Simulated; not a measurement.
# AlRu: 8 runs along one coordinate

System: AlRu (P4/mmm, 2 atoms in the cell).
Method: DFT PBEsol, scalar-relativistic, plane waves, PAW, no spin polarisation.

The 8 runs differ only in the geometry, by a strain of the cell at fixed fractional positions. Against run 5, the strain is εzz = η. The structure derives from an entry of the Crystallography Open Database.

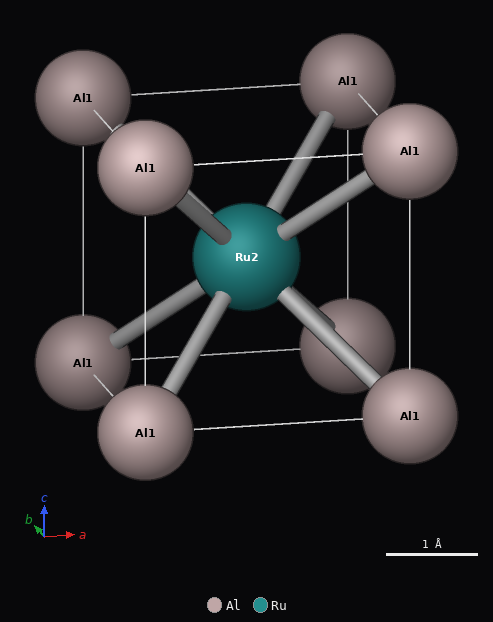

Figure 1. The structure of run 5 (ball-and-stick view of the cell of the calculation, seen slightly off an axis; atoms are numbered from 1 in the order of the input). An atom can appear more than once, as a periodic image.

### Input of run 5
```yaml
crystal:
  lattice:
    - [2.9916, 0.0, 0.0]
    - [0.0, 2.9916, 0.0]
    - [0.0, 0.0, 3.021516]
  atoms:
    - { symbol: Al, position: [0.0, 0.0, 0.0] }
    - { symbol: Ru, position: [0.5, 0.5, 0.5] }
basis:
  ecutwfc: 420
kpoints:
  mp_grid: { grid: [16, 16, 16] }
hamiltonian:
  xc: pbesol
scf:
  occupations: { method: gaussian, width: 0.15 }
output:
  forces: true
  stress: true
  eigenvalues: true
```

Command:
```bash
dft run input.yaml --threads 1 --pin off --max-ram 2560MiB --backend cpu --events-out ev --progress --plain --runs-dir out
```

Lattice vectors (Å) and fractional positions of run 5:
```
   2.991600    0.000000    0.000000
   0.000000    2.991600    0.000000
   0.000000    0.000000    3.021516
Al  0.000000  0.000000  0.000000
Ru  0.500000  0.500000  0.500000
```

Run 3 differs from it as follows:
```diff
-    - [0.0, 0.0, 3.021516]
+    - [0.0, 0.0, 2.961684]
```

### Results, with one run withheld

```csv
run,strain parameter η (%),"free energy per atom, from the lowest run given (meV)",pressure (GPa)
1,−2.9703,1.13,1.15
2,−2.4752,0.00,0.00
3,−1.9802,?,?
4,−0.4950,2.63,−4.24
5,0.0000,4.95,−5.22
6,0.4950,7.89,−6.16
7,0.7426,9.58,−6.62
8,0.9901,11.42,−7.08
```

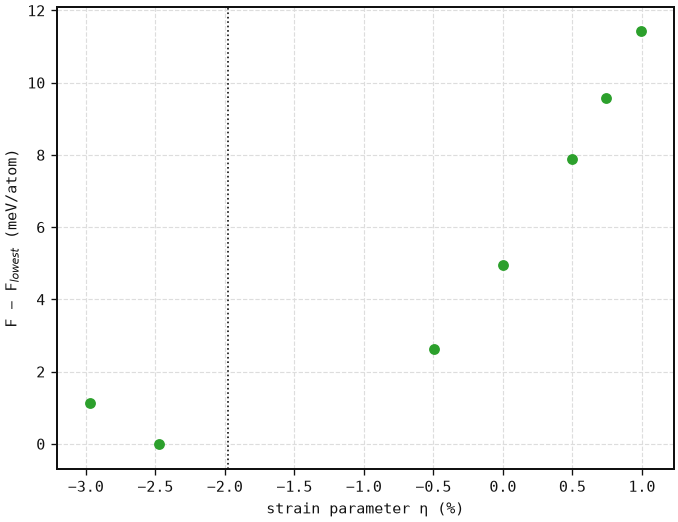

Figure 2. Free energy per atom of the runs given; the dotted line marks run 3.

Fit the runs given and predict run 3.

A cubic polynomial in the coordinate, fitted to the 7 runs given, misses them by under 0.01 meV per atom. With x = η + 0.5304, it reads F = 2.4877 + 3.9574 x + 1.3117 x² − 0.033671 x³ (meV per atom). At run 3 it gives −0.39 meV per atom, and the run itself gives −0.39. The fit has its minimum at η = −1.9602 %.

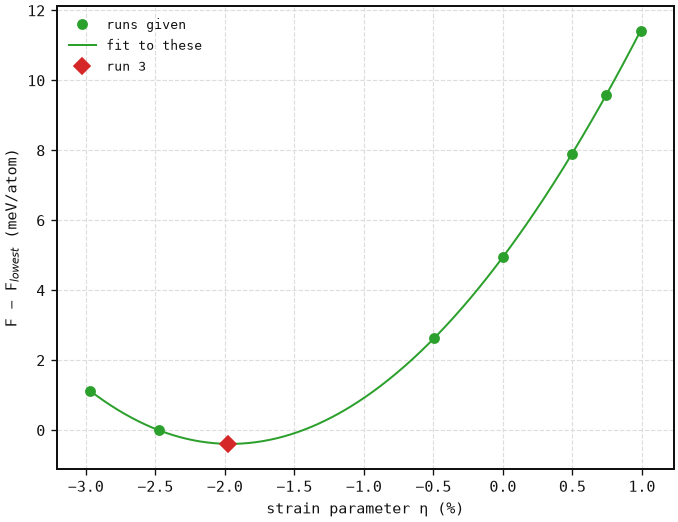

Figure 3. The fit and the withheld run.

### Output, shortened to warnings, some set-up lines, iterations and results (run 3)
```
Basis set: ecut = 420 eV, 485 PW (Γ), exchange–correlation on 40×40×40 points (8 copies of the dense FFT grid, shifted against one another)
Symmetry: 16 space group operations
k-points: 405 of 4096
Initial density: superposition of atomic densities (neutral atoms: chi_scale 0, normalization atom), corrected by the library's trained network
[...]
SCF iter   1: F=—  HF=-6342.317568 eV  |F-HF|=—  |Δ(HF+E_count)|=         —  Δρ=8.80e-3  dr2=2.42e-2  ethr=1.77e-3  ⟨swp⟩=5.0  Hψ=27822  notcnv=0
SCF iter   2: F=—  HF=-6342.314251 eV  |F-HF|=—  |Δ(HF+E_count)|=   3.32e-3  Δρ=5.04e-3  dr2=8.87e-3  ethr=1.27e-4  ⟨swp⟩=1.1  Hψ=8932  notcnv=0
SCF iter   3: F=—  HF=-6342.312333 eV  |F-HF|=—  |Δ(HF+E_count)|=   1.92e-3  Δρ=5.42e-4  dr2=7.64e-5  ethr=4.67e-5  ⟨swp⟩=2.4  Hψ=8193  notcnv=0
SCF iter   4: F=—  HF=-6342.312243 eV  |F-HF|=—  |Δ(HF+E_count)|=   8.95e-5  Δρ=1.20e-4  dr2=3.18e-6  ethr=4.02e-7  ⟨swp⟩=2.0  Hψ=8359  notcnv=0
SCF iter   5: F=-6342.312243 eV  HF=-6342.312243 eV  |F-HF|=1.35e-8  |Δ(HF+E_count)|=   3.34e-7  Δρ=1.17e-5  dr2=2.39e-8  ethr=1.67e-8  ⟨swp⟩=2.5  Hψ=8884  notcnv=0
SCF iter   6: F=-6342.312243 eV  HF=-6342.312243 eV  |F-HF|=1.48e-9  |Δ(HF+E_count)|=   4.22e-9  Δρ=3.36e-6  dr2=1.99e-9  ethr=1.26e-10  ⟨swp⟩=2.7  Hψ=20714  notcnv=0
SCF 1 converged in 6 iterations: F = -6342.312243 eV  dr2 = 1.99e-9
SCF converged after 6 iterations
Free energy (F): -6342.312243 eV
Harris-Foulkes:  -6342.312243 eV  (|F-HF|=1.48e-9)
Internal energy: -6342.293439 eV  (E = F + TS)
E sigma→0 (E₀):  -6342.302841 eV
Entropy (-TS):   -0.018804 eV (-9.402 meV/atom)
Fermi energy:    16.205653 eV
--- Per-component energies (eV) ---
  E_band       = -118.401456
  E_kinetic    = 543.571004
  E_local      = -1789.529553  (includes V_loc(G=0)·N_el)
  E_nonlocal   = 356.615204
  E_hartree    = 634.557606
  E_xc         = -230.905531
  E_vxc        = -270.476820  (∫ρ·V_xc dr)
  E_paw        = -3855.397739  (= ΣΔE_a)
  E_vpaw       = -227.696727  (= ΣTr[D̂ρ^β])
  E_aug_tail   = -0.000191  (compensation charges beyond the density's cutoff)
  E_ewald      = -2001.476673
  E_core_change = 0.272435  (= ΣΔE_core)
  E_smearing   = -0.018804  (= −TS)
  E_closure    = -0.000000  (closes the sum)
  Σ components = -6342.312243   (vs F -6342.312243, Δ=0.00e0)
--- Forces (eV/Å), atoms counted from 1 ---
  atom   1  Al    -0.00000000    -0.00000000     0.00000000
  atom   2  Ru     0.00000000    -0.00000000     0.00000000
  max |Σ_I F_I| component: 1.27e-29 eV/Å
--- Stress (GPa, compression-positive) ---
       -1.702233       0.000000       0.000000
        0.000000      -1.702233       0.000000
        0.000000       0.000000       0.061759
  P = ⅓ Tr σ = -1.1142 GPa (-11.142 kbar)
```

Time and hardware: 7 timed runs behind this (PBEsol single point; inputs of 2 atoms) needed 7.7 to 9.2 s of wall time each (median 8.8 s), on one thread of Arm Neoverse V1. The hosts were shared with other jobs. The program was a development build.
